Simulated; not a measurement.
Ti$_{5}$H: geometry relaxation (part 3 of 3)

The same run, continued: Ti$_{5}$H (slab, 6 atoms in the cell); DFT PBE, scalar-relativistic, plane waves, PAW, PAW set soft_1, no spin polarisation; cutoff 420 eV, 9×9×1 k-mesh, Gaussian smearing of 0.1 eV. The structure derives from an entry of the Crystallography Open Database. The input holds or restrains some coordinates.

Geometry of the input (Å; fractional positions):
```
2.9382  0.0000  0.0000
-1.4691  2.5445  0.0000
0.0000  0.0000  24.7117
Ti 0.6667  0.3333  0.1619
Ti 0.3333  0.6667  0.2560
Ti 0.6667  0.3333  0.3507
Ti 0.3333  0.6667  0.4476
Ti 0.6667  0.3333  0.5346
H  1.3333  1.0000  0.5839
```

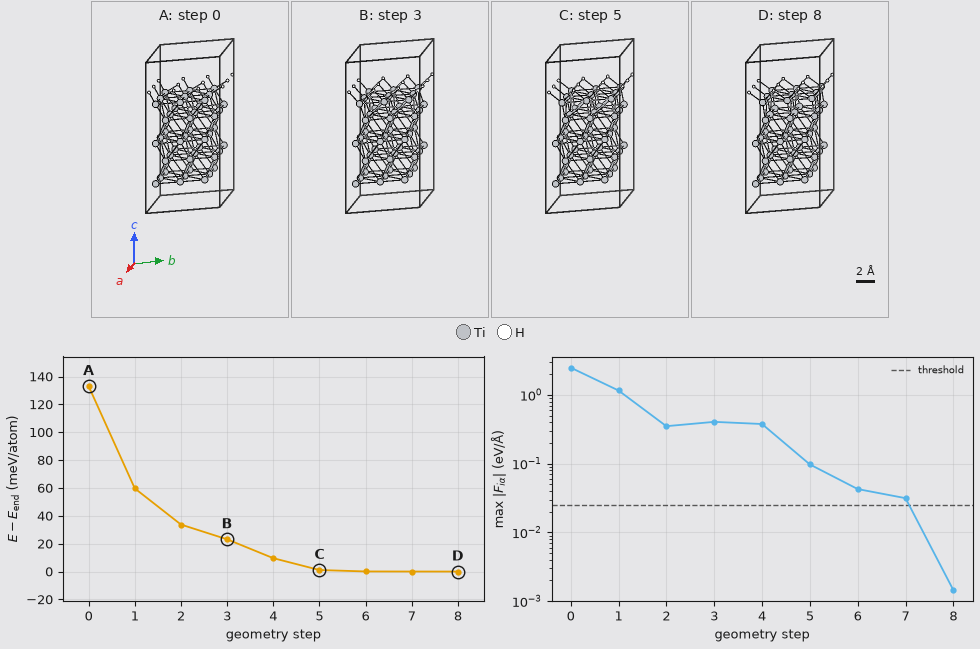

**Figure 1.** Frames of the restrained relaxation (ball-and-stick view of the 3 × 3 repeat of the cell, with the vacuum cut short, seen slightly off an axis) above the curves, on which the letters mark them (the first geometry is step 0 here and step 1 in the log).

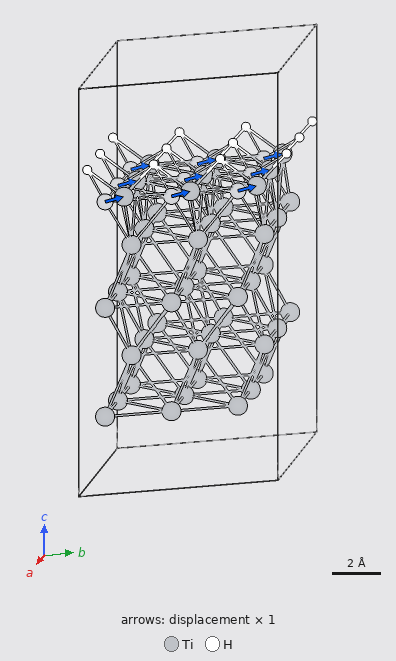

**Figure 2.** Start (faint) and end (solid) with the displacements as blue arrows, at true length (ball-and-stick view of the 3 × 3 repeat of the cell, with the vacuum cut short, seen slightly off an axis). The largest move is that of Ti5, 0.82 Å. H stays in place. The cell stays as it was. Among the contacts that change: Ti5–H6 2.863 → 2.172 Å, Ti4–Ti5 2.740 → 3.389 Å. New near contacts form: Ti5–H6 (2.86 → 2.17 Å). Among the angles that change: Ti5–H6–Ti5 96.9° → 100.7°. Over 8 geometry steps the energy falls by 133 meV per atom. Largest force component left free by the constraints: 2.5 eV/Å at the start, 0.0014 eV/Å at the end. (Atoms are counted from 1 in the order of the input.)

```
SCF converged after 5 iterations
Free energy (F): -12513.209987 eV
Harris-Foulkes:  -12513.209987 eV  (|F-HF|=1.26e-8)
Internal energy: -12513.155611 eV  (E = F + TS)
E sigma→0 (E₀):  -12513.182799 eV
Entropy (-TS):   -0.054375 eV (-9.063 meV/atom)
Fermi energy:    3.994767 eV
Dipole field:    D = -0.010819 V/Å  (p = -0.011046 e·Å, saw-weighted, corrected)
Work function:   Φ+ = 4.6956 eV   Φ− = 4.4282 eV
Levels:          The Fermi level and band energies are counted from a zero that moves with the ramp; work functions are not
--- Per-component energies (eV) ---
  E_band       = -1347.671466
  E_kinetic    = 1415.560446
  E_local      = -55227.066364  (includes V_loc(G=0)·N_el)
  E_nonlocal   = 303.385164
  E_hartree    = 26883.048110
  E_xc         = -587.429554
  E_vxc        = -735.687031  (∫ρ·V_xc dr)
  E_paw        = -5211.192401  (= ΣΔE_a)
  E_vpaw       = -869.671360  (= ΣTr[D̂ρ^β])
  E_aug_tail   = -0.001374  (compensation charges beyond the density's cutoff)
  E_efield     = 0.000060  (sawtooth field / dipole correction)
  E_vefield    = -0.285155  (∫n·V_field dr)
  E_ewald      = 19910.540302
  E_smearing   = -0.054375  (= −TS)
  E_closure    = -0.000000  (closes the sum)
  Σ components = -12513.209987   (vs F -12513.209987, Δ=0.00e0)
--- Forces (eV/Å), atoms counted from 1 ---
  atom   1  Ti     0.00179515    -0.00848386     0.51916688
  atom   2  Ti     0.00767451     0.00870554    -0.51261216
  atom   3  Ti    -0.00959581     0.04446705     0.21927059
  atom   4  Ti    -0.40303701     0.16131161    -0.22514951
  atom   5  Ti     0.00055198     0.00092126    -0.00144899
  atom   6  H      0.40260164    -0.20693452     0.00077139
  max |Σ_I F_I| component: 1.29e-5 eV/Å
--- Band table (eV; the first three rows and the last of 41) ---
  k-point 0: bands = ["-52.9241", "-52.7488", "-52.7279", "-52.6645", "-52.5265", "-29.3671", "-29.2577", "-29.0995", "-28.8958", "-28.8941", "-28.8272", "-28.7278", "-28.7147", "-28.7120", "-28.7083", "-28.6670", "-28.6631", "-28.6244", "-28.5534", "-28.5019", "-2.5014", "-1.7045", "-0.7575", "0.3632", "1.1856", "2.8757", "3.8689", "4.0860", "4.2047", "4.5044", "4.6799", "4.7257", "4.7324", "4.7758", "4.7803", "4.8580", "5.0155"]
  k-point 1: bands = ["-52.9153", "-52.7400", "-52.7181", "-52.6579", "-52.5188", "-29.3502", "-29.2459", "-29.0975", "-28.9519", "-28.9085", "-28.8379", "-28.7759", "-28.7534", "-28.7327", "-28.7279", "-28.7149", "-28.6768", "-28.6232", "-28.6020", "-28.5136", "-2.2168", "-1.3812", "-0.4632", "0.6349", "1.4574", "2.8636", "3.7491", "3.9460", "4.0644", "4.2340", "4.4050", "4.6168", "4.6686", "4.9180", "4.9286", "4.9837", "5.0415"]
  k-point 2: bands = ["-52.8929", "-52.7177", "-52.6927", "-52.6416", "-52.4994", "-29.3100", "-29.2163", "-29.1267", "-29.0593", "-28.9421", "-28.9276", "-28.9181", "-28.8477", "-28.7949", "-28.7679", "-28.7613", "-28.7160", "-28.7031", "-28.6262", "-28.5411", "-1.4780", "-0.4952", "0.3028", "1.2668", "2.0535", "2.6991", "3.2875", "3.4886", "3.7848", "3.9132", "4.0374", "4.4061", "4.5041", "4.7602", "4.8947", "5.1858", "5.3802"]
  k-point 40: bands = ["-52.8544", "-52.6747", "-52.6454", "-52.6172", "-52.4706", "-29.3194", "-29.2680", "-29.2102", "-29.1379", "-29.1072", "-29.0825", "-29.0247", "-28.9542", "-28.8703", "-28.8556", "-28.8332", "-28.7896", "-28.7646", "-28.6708", "-28.6251", "-0.2549", "1.3651", "1.6235", "1.9885", "2.3315", "2.5985", "2.9215", "3.1306", "3.2987", "3.5643", "4.0034", "4.1676", "4.4904", "4.6885", "4.7913", "4.9221", "5.4055"]
--- Relaxed structure (9 steps of the walk, 9 accepted, 0 SCFs on fresh bases) ---
  F+E_penalty+E_count = -12513.20998683 eV   max|allowed force component| = 1.449e-3 eV/Å
  atoms:
    - { symbol: Ti, position: [0.6666666666999999, 0.3333333333, 0.1618666015] }
    - { symbol: Ti, position: [0.3333333333, 0.6666666667, 0.2559609806] }
    - { symbol: Ti, position: [0.6666666666999999, 0.3333333333, 0.3506708119] }
    - { symbol: Ti, position: [0.3333333333, 0.6666666667, 0.4475655916] }
    - { symbol: Ti, position: [0.7084243337519651, 0.6252959040434577, 0.5419609137156518] }
    - { symbol: H, position: [1.3333333333, 1.0, 0.5839362651761915] }
```

### Trajectory as extended XYZ (Å, eV, eV/Å), 9 frames, from step=1 to step=9
```
6
Lattice="2.9382 0.0000 0.0000 -1.4691 2.5445 0.0000 0.0000 0.0000 24.7117" Properties=species:S:1:pos:R:3:forces:R:3 step=1 energy=-12512.41144
Ti    1.4691    0.8482    4.0000    0.0002   0.0000   0.5400
Ti    0.0000    1.6963    6.3252    0.0031  -0.0031  -0.5371
Ti    1.4691    0.8482    8.6657    0.0019   0.0130   0.0675
Ti    0.0000    1.6963   11.0601   -0.0189  -0.0767  -0.5288
Ti    1.4691    0.8482   13.2117    1.5020   2.4908  -1.5401
H     2.4485    2.5445   14.4303   -1.4883  -2.4239   1.9984
6
Lattice="2.9382 0.0000 0.0000 -1.4691 2.5445 0.0000 0.0000 0.0000 24.7117" Properties=species:S:1:pos:R:3:forces:R:3 step=2 energy=-12512.85185
Ti    1.4691    0.8482    4.0000   -0.0010  -0.0026   0.5384
Ti    0.0000    1.6963    6.3252    0.0057   0.0039  -0.5381
Ti    1.4691    0.8482    8.6657    0.0066   0.0276   0.0749
Ti    0.0000    1.6963   11.0601    0.1727   0.1338  -0.3734
Ti    1.5718    1.0115   13.2375    0.6727   1.1584  -0.1629
H     2.4485    2.5445   14.4779   -0.8576  -1.3227   0.4633
6
Lattice="2.9382 0.0000 0.0000 -1.4691 2.5445 0.0000 0.0000 0.0000 24.7117" Properties=species:S:1:pos:R:3:forces:R:3 step=3 energy=-12513.00748
Ti    1.4691    0.8482    4.0000   -0.0048  -0.0038   0.5326
Ti    0.0000    1.6963    6.3252    0.0115   0.0047  -0.5405
Ti    1.4691    0.8482    8.6657   -0.0064   0.0368   0.1245
Ti    0.0000    1.6963   11.0601    0.3714   0.2191  -0.2389
Ti    1.6575    1.1802   13.2953   -0.0014   0.3505   0.0444
H     2.4485    2.5445   14.4716   -0.3703  -0.6073   0.0775
6
Lattice="2.9382 0.0000 0.0000 -1.4691 2.5445 0.0000 0.0000 0.0000 24.7117" Properties=species:S:1:pos:R:3:forces:R:3 step=4 energy=-12513.07113
Ti    1.4691    0.8482    4.0000   -0.0070  -0.0044   0.5251
Ti    0.0000    1.6963    6.3252    0.0184   0.0031  -0.5250
Ti    1.4691    0.8482    8.6657   -0.0327   0.0446   0.1066
Ti    0.0000    1.6963   11.0601    0.2904   0.1946  -0.2138
Ti    1.5563    1.3163   13.3168   -0.4052   0.1867   0.1196
H     2.4485    2.5445   14.4728    0.1360  -0.4244  -0.0122
6
Lattice="2.9382 0.0000 0.0000 -1.4691 2.5445 0.0000 0.0000 0.0000 24.7117" Properties=species:S:1:pos:R:3:forces:R:3 step=5 energy=-12513.15233
Ti    1.4691    0.8482    4.0000   -0.0020  -0.0084   0.5233
Ti    0.0000    1.6963    6.3252    0.0099   0.0079  -0.5142
Ti    1.4691    0.8482    8.6657   -0.0281   0.0424   0.1135
Ti    0.0000    1.6963   11.0601    0.0057   0.1997  -0.1435
Ti    1.4065    1.4383   13.3433   -0.3770   0.0810   0.0509
H     2.4485    2.5445   14.4658    0.3923  -0.3231  -0.0292
6
Lattice="2.9382 0.0000 0.0000 -1.4691 2.5445 0.0000 0.0000 0.0000 24.7117" Properties=species:S:1:pos:R:3:forces:R:3 step=6 energy=-12513.20336
Ti    1.4691    0.8482    4.0000    0.0013  -0.0093   0.5194
Ti    0.0000    1.6963    6.3252    0.0063   0.0091  -0.5098
Ti    1.4691    0.8482    8.6657   -0.0142   0.0447   0.1672
Ti    0.0000    1.6963   11.0601   -0.3080   0.1924  -0.1938
Ti    1.2373    1.5364   13.3661   -0.0974   0.0669   0.0585
H     2.4485    2.5445   14.4408    0.4137  -0.3042  -0.0407
6
Lattice="2.9382 0.0000 0.0000 -1.4691 2.5445 0.0000 0.0000 0.0000 24.7117" Properties=species:S:1:pos:R:3:forces:R:3 step=7 energy=-12513.20951
Ti    1.4691    0.8482    4.0000    0.0018  -0.0082   0.5199
Ti    0.0000    1.6963    6.3252    0.0078   0.0086  -0.5151
Ti    1.4691    0.8482    8.6657   -0.0092   0.0438   0.2323
Ti    0.0000    1.6963   11.0601   -0.4071   0.1531  -0.2128
Ti    1.1521    1.5993   13.4039    0.0225  -0.0142   0.0184
H     2.4485    2.5445   14.4486    0.3843  -0.1831  -0.0427
6
Lattice="2.9382 0.0000 0.0000 -1.4691 2.5445 0.0000 0.0000 0.0000 24.7117" Properties=species:S:1:pos:R:3:forces:R:3 step=8 energy=-12513.20984
Ti    1.4691    0.8482    4.0000    0.0018  -0.0084   0.5193
Ti    0.0000    1.6963    6.3252    0.0078   0.0086  -0.5126
Ti    1.4691    0.8482    8.6657   -0.0094   0.0444   0.2192
Ti    0.0000    1.6963   11.0601   -0.4018   0.1604  -0.2246
Ti    1.1637    1.5941   13.3933   -0.0166  -0.0107  -0.0315
H     2.4485    2.5445   14.4227    0.4182  -0.1943   0.0303
6
Lattice="2.9382 0.0000 0.0000 -1.4691 2.5445 0.0000 0.0000 0.0000 24.7117" Properties=species:S:1:pos:R:3:forces:R:3 step=9 energy=-12513.20999
Ti    1.4691    0.8482    4.0000    0.0018  -0.0085   0.5192
Ti    0.0000    1.6963    6.3252    0.0077   0.0087  -0.5126
Ti    1.4691    0.8482    8.6657   -0.0096   0.0445   0.2193
Ti    0.0000    1.6963   11.0601   -0.4030   0.1613  -0.2251
Ti    1.1629    1.5911   13.3928    0.0006   0.0009  -0.0014
H     2.4485    2.5445   14.4301    0.4026  -0.2069   0.0008
```

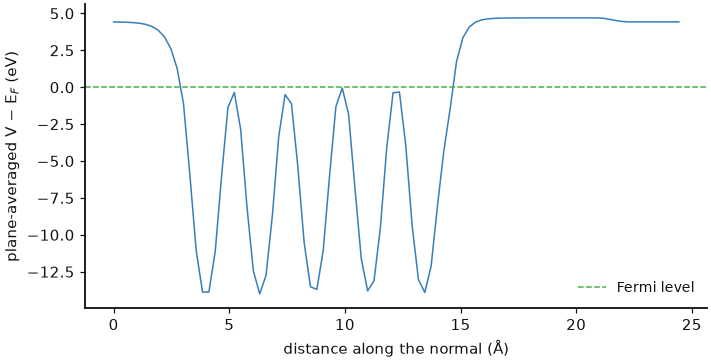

**Figure 3.** Plane average of the electrostatic potential energy of an electron across the cell, from the Fermi level. The vacuum level lies 4.70 eV above the Fermi level on the upper side and 4.43 eV on the lower.

Timing: the PBE relaxation behind this (6 atoms in its input) took 5.1 min of wall time on one thread of Arm Neoverse V1, with a peak memory of 0.49 GiB. Launch command: `dft run input.yaml --threads 1 --pin off --max-ram 3072MiB --backend cpu --events-out ev --progress --plain --runs-dir out`. The host was shared, so the time is rough. The program was a development build.
